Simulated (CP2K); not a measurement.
# TaW: 6 runs along one coordinate

System: TaW (Cmmm, 2 atoms in the cell).
Method: Kohn-Sham DFT of a periodic cell, PBEsol, GTH-PBE with UZH-TZVP basis, no spin polarisation (CP2K 2026.2).

The 6 runs differ only in the geometry, by an even scaling of the cell at fixed fractional positions. The structure derives from a Materials Project entry.

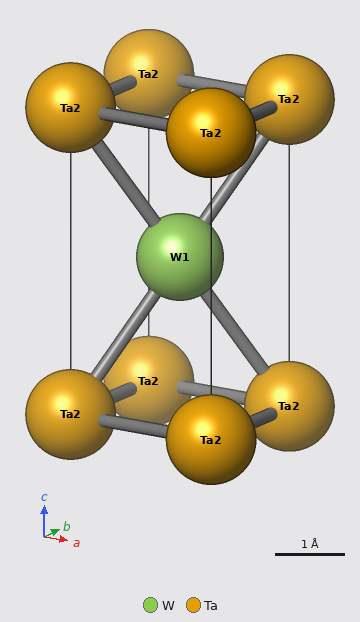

Figure 1. The structure of run 4 (ball-and-stick view of the cell of the calculation, seen slightly off an axis; atoms are numbered from 1 in the order of the input). An atom can appear more than once, as a periodic image.

## Input of run 4
```
&GLOBAL
  PROJECT taw_eos
  RUN_TYPE ENERGY_FORCE
  PRINT_LEVEL LOW
&END GLOBAL
&FORCE_EVAL
  METHOD QS
  STRESS_TENSOR ANALYTICAL
  &DFT
    BASIS_SET_FILE_NAME BASIS_MOLOPT_UZH
    POTENTIAL_FILE_NAME POTENTIAL_UZH
    WFN_RESTART_FILE_NAME previous-RESTART.kp
    &MGRID
      CUTOFF 450
      REL_CUTOFF 60
      NGRIDS 5
    &END MGRID
    &QS
      METHOD GPW
      EPS_DEFAULT 1.0E-10
    &END QS
    &KPOINTS
      SCHEME MONKHORST-PACK 10 10 6
      GAMMA_CENTERED T
      SYMMETRY T
      SYMMETRY_BACKEND SPGLIB
    &END KPOINTS
    &SCF
      SCF_GUESS RESTART
      EPS_SCF 1.0E-6
      MAX_SCF 100
      ADDED_MOS 16
      CHOLESKY OFF
      EPS_EIGVAL 1.0E-7
      &DIAGONALIZATION ON
        ALGORITHM STANDARD
      &END DIAGONALIZATION
      &MIXING ON
        METHOD BROYDEN_MIXING
        ALPHA 0.4
        BETA 1.5
        NBUFFER 8
      &END MIXING
      &SMEAR ON
        METHOD FERMI_DIRAC
        ELECTRONIC_TEMPERATURE [K] 580.226
      &END SMEAR
    &END SCF
    &XC
      &XC_FUNCTIONAL
        &GGA_X_PBE_SOL
        &END GGA_X_PBE_SOL
        &GGA_C_PBE_SOL
        &END GGA_C_PBE_SOL
      &END XC_FUNCTIONAL
    &END XC
    &PRINT
      &KPOINTS ON
      &END KPOINTS
      &MULLIKEN ON
      &END MULLIKEN
      &MO ON
        ENERGIES T
        OCCUPATION_NUMBERS T
        &EACH
          QS_SCF 0
        &END EACH
        ADD_LAST NUMERIC
      &END MO
    &END PRINT
  &END DFT
  &SUBSYS
    &CELL
      A 2.8342781922 0.0000000000 0.0000000000
      B -0.9713447634 2.6626344514 0.0000000000
      C 0.0000000000 0.0000000000 4.5513423185
      PERIODIC XYZ
    &END CELL
    &COORD
      W   0.9314667144 1.3313172257 2.2756711592
      Ta  0.0000000000 0.0000000000 0.0000000000
    &END COORD
    &KIND W
      BASIS_SET TZVP-MOLOPT-PBE-GTH-q14
      POTENTIAL GTH-PBE-q14
    &END KIND
    &KIND Ta
      BASIS_SET TZVP-MOLOPT-PBE-GTH-q13
      POTENTIAL GTH-PBE-q13
    &END KIND
    &PRINT
      &ATOMIC_COORDINATES ON
      &END ATOMIC_COORDINATES
      &CELL ON
      &END CELL
    &END PRINT
  &END SUBSYS
  &PRINT
    &FORCES ON
    &END FORCES
    &STRESS_TENSOR ON
    &END STRESS_TENSOR
  &END PRINT
&END FORCE_EVAL
```

Command:
```bash
OMP_NUM_THREADS=1 cp2k.psmp -i taw_eos.inp -o taw_eos.out
```

Run 5 differs from it as follows:
```diff
-      A 2.8342781922 0.0000000000 0.0000000000
-      B -0.9713447634 2.6626344514 0.0000000000
-      C 0.0000000000 0.0000000000 4.5513423185
+      A 2.8526831118 0.0000000000 0.0000000000
+      B -0.9776523737 2.6799247700 0.0000000000
+      C 0.0000000000 0.0000000000 4.5808973175
-      W   0.9314667144 1.3313172257 2.2756711592
+      W   0.9375153690 1.3399623850 2.2904486587
```

## Results, with one run withheld

```tsv
run	volume per atom (Å³)	free energy per atom, from the lowest run given (meV)	pressure (GPa)
1	15.827	24.22	11.91
2	16.163	5.86	5.66
3	16.500	0.00	0.01
4	17.174	21.02	−9.68
5	17.510	?	?
6	17.847	78.91	−17.59
```

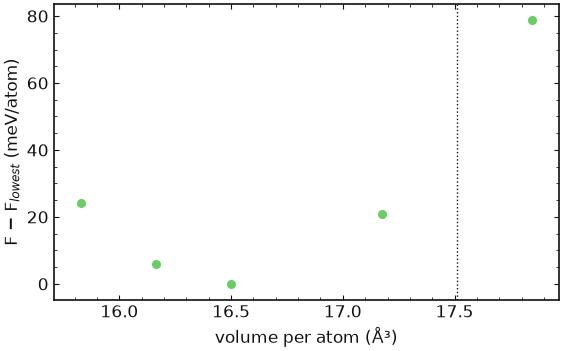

Figure 2. Free energy per atom of the runs given; the dotted line marks run 5.

What should run 5 give?

A cubic polynomial in V^(−2/3) (the Birch–Murnaghan form), fitted to the 5 runs given, misses them by at most 0.01 meV per atom. With x = V^(−2/3) − 0.15320 Å⁻², it reads F = 1.4907 − 2774.3 x + 1.279e+06 x² + 96178 x³ (meV per atom). At run 5 it gives 45.77 meV per atom, and the run itself gives 45.81. The slope of the fit gives a pressure −dF/dV of −13.84 GPa there, and the run prints −13.84 GPa. The fit has its minimum at 16.501 Å³ per atom, where V d²F/dV² gives 263 GPa. Cell shape and fractional positions are held, so this is the stiffness under even scaling; the relaxed bulk modulus wasn't computed.

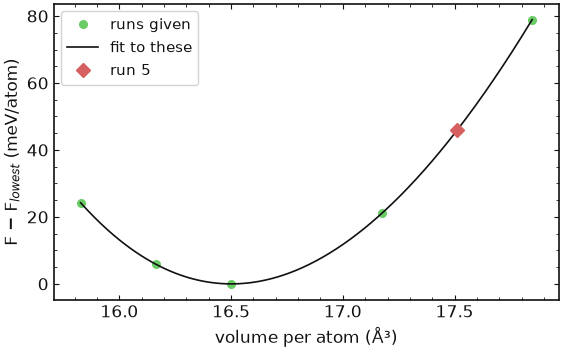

Figure 3. The fit and the withheld run.

## Some lines of the output (run 5)
```
[...]
 CELL| Volume [angstrom^3]:                                            35.020851
 CELL_REF| Volume [angstrom^3]:                                        35.020851
                        Smear method:                                FERMI_DIRAC
  Step     Update method      Time    Convergence         Total energy    Change
  Fermi energy:                                                 0.49517035985052
  Total energy:                                              -126.18472766357257
  Total energy (extrapolated to T->0):                       -126.18446696442177
 MO| E(Fermi):            0.495170 a.u.         13.474271 eV
```

Notes: Spin–orbit coupling is left out, which matters for Ta and W.

Run times: 6 timed runs behind this (PBEsol single point; inputs of 2 atoms) took 2 to 2.8 min of wall time each (median 2.7 min), on one thread of Arm Neoverse V1. The hosts were shared with other jobs.
